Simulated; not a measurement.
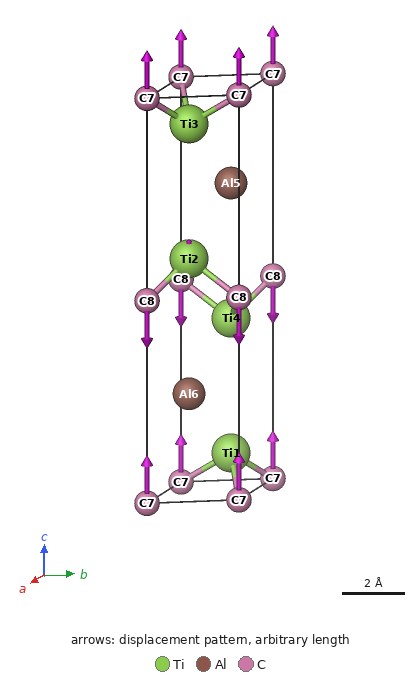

One vibrational mode of solid Ti2AlC at the zone centre. The purple arrows give the relative displacements of the atoms. The picture is a ball-and-stick view of the cell of the calculation, seen slightly off an axis. Only the shorter bonds are drawn.

The calculation used an electronic-structure code, DFT PBEsol, scalar-relativistic, plane waves, PAW.

Input
```yaml
crystal:
  lattice:
    - [3.0361266546, 0.0, 0.0]
    - [-1.5180633273, 2.629362812, 0.0]
    - [0.0, 0.0, 13.6488138435]
  atoms:
    - { symbol: Ti, position: [0.3333333333, 0.6666666667, 0.0835412111] }
    - { symbol: Ti, position: [0.6666666667, 0.3333333333, 0.5835412111] }
    - { symbol: Ti, position: [0.6666666667, 0.3333333333, 0.9164587889] }
    - { symbol: Ti, position: [0.3333333333, 0.6666666667, 0.4164587889] }
    - { symbol: Al, position: [0.3333333333, 0.6666666667, 0.75] }
    - { symbol: Al, position: [0.6666666667, 0.3333333333, 0.25] }
    - { symbol: C, position: [0.0, 0.0, 0.0] }
    - { symbol: C, position: [0.0, 0.0, 0.5] }
basis:
  ecutwfc: 420
kpoints:
  mp_grid: { grid: [12, 12, 4] }
hamiltonian:
  xc: pbesol
scf:
  occupations: { method: fermi_dirac, width: 0.15 }
output:
  eigenvalues: true
phonons:
  method: dfpt
  eigenvectors: true
```

Launched with:
```bash
dft run input.yaml --threads 2 --pin off --max-ram 6144MiB --backend cpu --events-out ev --progress --plain --runs-dir out
```

The frequencies depend somewhat on the k-mesh and the smearing.

### What mode is this, and where does it lie in the spectrum?

This is the B₂u mode at 611 cm⁻¹, optical level 10 of 11, counted from below (close levels taken together), silent by symmetry (neither infrared- nor Raman-active). The Al atoms stay at rest; all motion is along c; atoms of one kind move against one another, with no net shift of any sublattice; the kinetic energy is shared as C 90 %, Ti 10 %.

A run of the PBEsol phonon calculation behind this took 1.9 min of wall time on 2 threads of AMD EPYC 9R45 (Zen 5), with a peak memory of 2.7 GiB. The host was shared, and the program was a development build.
